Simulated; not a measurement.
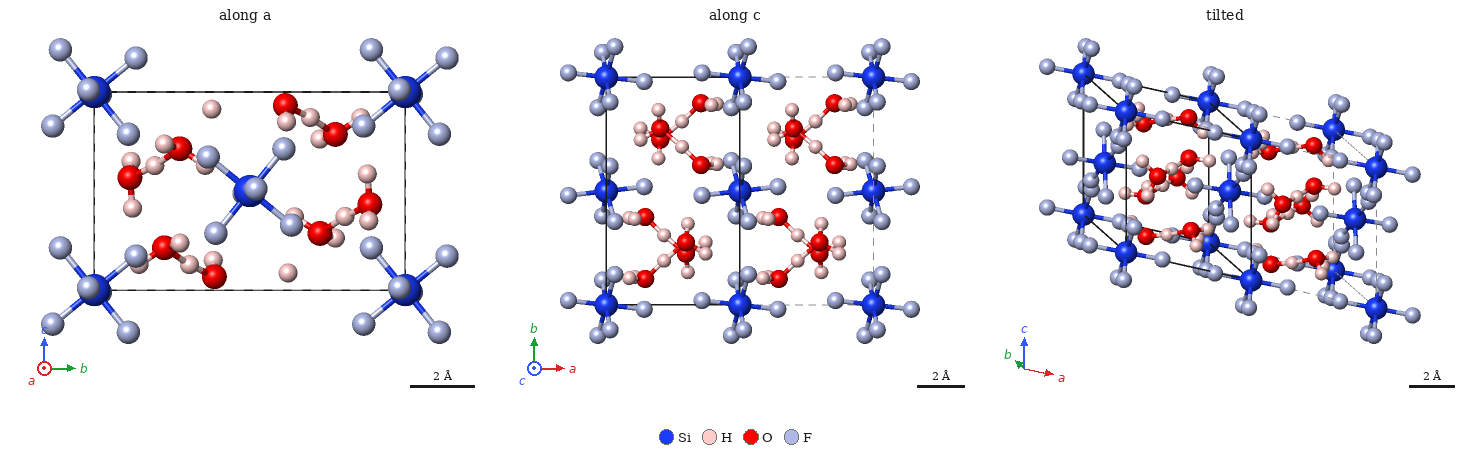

An orthographic ball-and-stick view of the structure, along the a axis, along the c axis and slightly off an axis. One conventional unit cell is drawn solid; the view covers 2×1×1 cells. Some atoms of the next cells are drawn as well. Cell: a = 5.937 Å, b = 9.801 Å, c = 6.446 Å, α = 90.00°, β = 104.47°, γ = 90.00°.

- Its composition is SiH10O4F6.
- Space group: P2_1/c (No. 14). Lattice: primitive monoclinic.
- Cell content 2 Si, 20 H, 8 O, 12 F; Z = 2.
- Counting contacts within bonding distance, the coordination numbers are Si 6, H 1 to 2 (mean 1.2), O 3 and F 1.

The model was built from a structure listed in the Materials Project. Earlier steps of the study may have refined or changed the cell and positions. A calculation with the program used it as input.

At this level of theory the cell isn't at rest (compressed, at 4 GPa), so its distances can differ from those at equilibrium, the more so the softer the solid.

Timing: the run behind this (42 atoms in its input) took 74 s of wall time on one thread of Intel Xeon Platinum 8259CL (Skylake/Cascade Lake). The host was shared with other jobs. The program was a development build.
